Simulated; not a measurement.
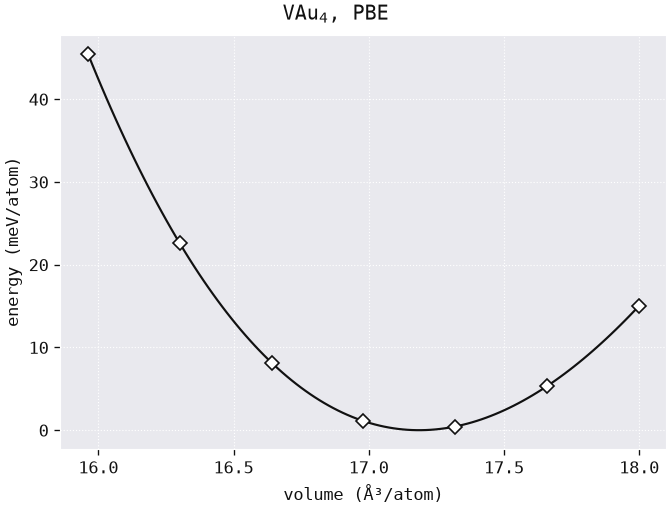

Figure. Energy against volume for VAu₄, space group I4/m (No. 87).

A third-order Birch–Murnaghan fit gives V0 = 17.19 Å³/atom, B0 = 140 GPa and B′ = 6.2. The energy is 45.51 meV/atom at volume 15.96 Å³/atom and 14.98 meV/atom at 18.00 Å³/atom; the lowest computed point is at volume 17.32 Å³/atom (0.44 meV/atom).

How it was computed, with an electronic-structure code: plane-wave DFT, collinear spins; energies at scaled volumes of the given cell, shape and fractions fixed, counted from the fit's minimum, third-order Birch-Murnaghan fit. Level: PBE, collinear spin, no spin-orbit coupling.

```csv
setting,value
k mesh,8×8×8
occupations,Fermi–Dirac
smearing width,0.05 eV
potentials,built-in PAW
wave cutoff,420 eV
density cutoff,1680 eV
```

Cell as given: a = 5.013 Å, b = 5.013 Å, c = 5.013 Å, α = 99.30°, β = 99.30°, γ = 132.60°; 5 atoms.

Caveats: spin-orbit coupling left out, heavy elements; shape and atomic fractions are frozen while scaling, which makes layered, chain and framework solids too stiff.

Cost: the PBE equation of state behind this (5 atoms in its input) took 2.4 min on 2 threads of AMD EPYC 7B13 (Zen 3). The host was shared, so the time is rough. The program was a development build.
